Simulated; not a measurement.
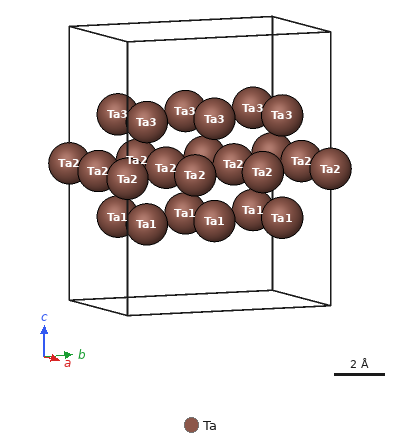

Fig. 1: The input geometry of run A (spheres-only view of the 2 × 3 repeat of the cell, with the vacuum cut short, seen slightly off an axis; atoms are numbered from 1 in the order of the input).

# Mending a single-point calculation on Ta

System: Ta (slab, 3 atoms in the cell).
Method of run A: DFT, PBE, plane waves, PAW, PAW set soft_1.

The structure derives from an entry of the Crystallography Open Database. Text and figures count atoms from 1; the logs count them from 0 in places.

## Input, run A
```yaml
crystal:
  lattice:
    - [2.9861803526, 0.0, 0.0]
    - [0.0, 2.9861803526, 0.0]
    - [0.0, 0.0, 19.6753827707]
  atoms:
    - { symbol: Ta, position: [0.5, 0.5, 0.2032997297] }
    - { symbol: Ta, position: [0.0, 0.0, 0.3094166866] }
    - { symbol: Ta, position: [0.5, 0.5, 0.415513277] }
basis:
  ecutwfc: 420
kpoints:
  mp_grid: { grid: [9, 9, 1] }
hamiltonian:
  xc: pbe
  pseudopotentials: { kind: paw, paw: { folder: soft_1 } }
scf:
  occupations: { method: fermi_dirac, width: 0.3 }
  n_extra_bands: 0
  max_iter: 50
output:
  forces: true
  eigenvalues: true
efield:
  axis: 3
  dipole_correction: true
  ramp_width: 0.04
```

Command:
```bash
dft run input.yaml --threads 1 --pin off --max-ram 3072MiB --backend cpu --events-out ev --progress --plain --runs-dir out
```

Hardware: 1 thread of Arm Neoverse V2, 24 GiB of memory available, shared host.

## Output (run A)
```
Error: inconsistent input (scf.n_extra_bands, scf.occupations.method): n_bands = 20 leaves no empty band above the 20 bands per channel that the deck's 39 electrons occupy, and the occupations search for the Fermi level (a smearing at a finite width, or tetrahedra): a level found among occupied bands alone can fill a metal as an insulator; raise scf.n_extra_bands until at least 21 bands are solved (omitted, it auto-derives to 28) (see scf.n_extra_bands in the input reference)
```

> What went wrong, and how is the input to be mended?

A setting was made wrong on purpose: too few bands (`scf.n_extra_bands` and `scf.occupations`). Smearing needs empty bands above the Fermi level. The program refused the input: “inconsistent input (scf.n_extra_bands, scf.occupations.method): n_bands = 20 leaves no empty band above the 20 bands per channel that the deck's 39 electrons occupy, and the occupations search for the Fermi level (a smearing at a finite width, or tetrahedra): a level found among occupied bands alone can fill a metal as an insulator …”

A run of the same system that converges differs from this input as follows (lines with − go, lines with + come):
```diff
-  occupations: { method: fermi_dirac, width: 0.3 }
-  n_extra_bands: 0
-  max_iter: 50
+  occupations: { method: gaussian, width: 0.1 }
```

## Output, shortened to warnings, some set-up lines, iterations and results (run B)
```
Basis set: ecut = 420 eV, 3317 PW (Γ), exchange–correlation on 40×40×270 points (8 copies of the dense FFT grid, shifted against one another)
Symmetry: 8 space group operations
k-points: 15 of 81
Initial density: superposition of atomic densities (neutral atoms: chi_scale 0, normalization atom)
[...]
SCF iter   1: F=—  HF=-29798.560426 eV  |F-HF|=—  |Δ(HF+E_count)|=         —  Δρ=4.06e-2  dr2=2.51e1  ethr=3.10e-3  p=0.000 e·Å  D=2.64e-6 V/Å  ΔV_dip=-0.00 eV  …
SCF iter   2: F=—  HF=-29796.156074 eV  |F-HF|=—  |Δ(HF+E_count)|=    2.40e0  Δρ=2.30e-2  dr2=1.26e0  ethr=3.10e-3  p=0.000 e·Å  D=3.26e-4 V/Å  ΔV_dip=-0.01 eV  …
SCF iter   3: F=—  HF=-29796.254637 eV  |F-HF|=—  |Δ(HF+E_count)|=   9.86e-2  Δρ=6.68e-3  dr2=1.87e-1  ethr=3.10e-3  p=0.000 e·Å  D=1.62e-4 V/Å  ΔV_dip=-0.00 eV  …
SCF iter   4: F=—  HF=-29796.217571 eV  |F-HF|=—  |Δ(HF+E_count)|=   3.71e-2  Δρ=1.76e-3  dr2=7.92e-3  ethr=4.80e-4  p=0.000 e·Å  D=1.66e-4 V/Å  ΔV_dip=-0.00 eV  …
SCF iter   5: F=—  HF=-29796.218994 eV  |F-HF|=—  |Δ(HF+E_count)|=   1.42e-3  Δρ=3.92e-4  dr2=4.30e-4  ethr=2.03e-5  p=0.000 e·Å  D=2.14e-5 V/Å  ΔV_dip=-0.00 eV  …
SCF iter   6: F=—  HF=-29796.219100 eV  |F-HF|=—  |Δ(HF+E_count)|=   1.05e-4  Δρ=8.11e-5  dr2=1.13e-5  ethr=1.10e-6  p=0.000 e·Å  D=5.68e-5 V/Å  ΔV_dip=-0.00 eV  …
SCF iter   7: F=—  HF=-29796.219166 eV  |F-HF|=—  |Δ(HF+E_count)|=   6.63e-5  Δρ=2.04e-5  dr2=1.52e-6  ethr=2.89e-8  p=0.000 e·Å  D=1.57e-5 V/Å  ΔV_dip=-0.00 eV  …
SCF iter   8: F=—  HF=-29796.219167 eV  |F-HF|=—  |Δ(HF+E_count)|=   4.89e-7  Δρ=7.62e-6  dr2=2.18e-7  ethr=3.89e-9  p=0.000 e·Å  D=3.35e-5 V/Å  ΔV_dip=-0.00 eV  …
SCF iter   9: F=-29796.219167 eV  HF=-29796.219167 eV  |F-HF|=1.94e-9  |Δ(HF+E_count)|=   5.25e-8  Δρ=2.44e-6  dr2=1.56e-8  ethr=2.56e-10  p=0.000 e·Å  D=2.51e-5 V/Å  …
SCF 1 converged in 9 iterations: F = -29796.219167 eV  dr2 = 1.56e-8
SCF converged after 9 iterations
Free energy (F): -29796.219167 eV
Harris-Foulkes:  -29796.219167 eV  (|F-HF|=1.94e-9)
Internal energy: -29796.199599 eV  (E = F + TS)
E sigma→0 (E₀):  -29796.209383 eV
Entropy (-TS):   -0.019567 eV (-6.522 meV/atom)
Fermi energy:    2.941483 eV
Dipole field:    D = 0.000044 V/Å  (p = 0.000043 e·Å, saw-weighted, corrected)
Work function:   Φ+ = 4.5921 eV   Φ− = 4.5930 eV
Levels:          The Fermi level and band energies are counted from a zero that moves with the ramp; work functions are not
--- Per-component energies (eV) ---
  E_band       = -948.229808
  E_kinetic    = 1168.056327
  E_local      = -25887.877081  (includes V_loc(G=0)·N_el)
  E_nonlocal   = -33.402326
  E_hartree    = 12402.610292
  E_xc         = -957.022265
  E_vxc        = -691.914425  (∫ρ·V_xc dr)
  E_paw        = -24913.132042  (= ΣΔE_a)
  E_vpaw       = -308.299643  (= ΣTr[D̂ρ^β])
  E_aug_tail   = 0.000275  (compensation charges beyond the density's cutoff)
  E_efield     = 0.000000  (sawtooth field / dipole correction)
  E_vefield    = -0.000000  (∫n·V_field dr)
  E_ewald      = 8424.567221
  E_smearing   = -0.019567  (= −TS)
  E_closure    = -0.000000  (closes the sum)
  Σ components = -29796.219167   (vs F -29796.219167, Δ=0.00e0)
--- Forces (eV/Å), atoms counted from 1 ---
  atom   1  Ta     0.00000000     0.00000000     0.02322363
  atom   2  Ta    -0.00000000     0.00000000    -0.00160901
  atom   3  Ta     0.00000000     0.00000000    -0.02164183
  max |Σ_I F_I| component: 2.72e-5 eV/Å
```

## The two runs side by side

| quantity | run A | run B |
| --- | --- | --- |
| outcome | refused | converged |
| free energy per atom (eV) | – | −9932.0731 |
| gap on the mesh (eV) | – | 0.00 |
| work function (eV) | – | 4.59 |
| largest force (eV/Å) | – | 0.023 |
| SCF iterations | – | 9 |
| irreducible k-points | – | 15 |
| plane waves at Γ | – | 3317 |

Notes on run B: Spin–orbit coupling is left out, which matters for Ta.
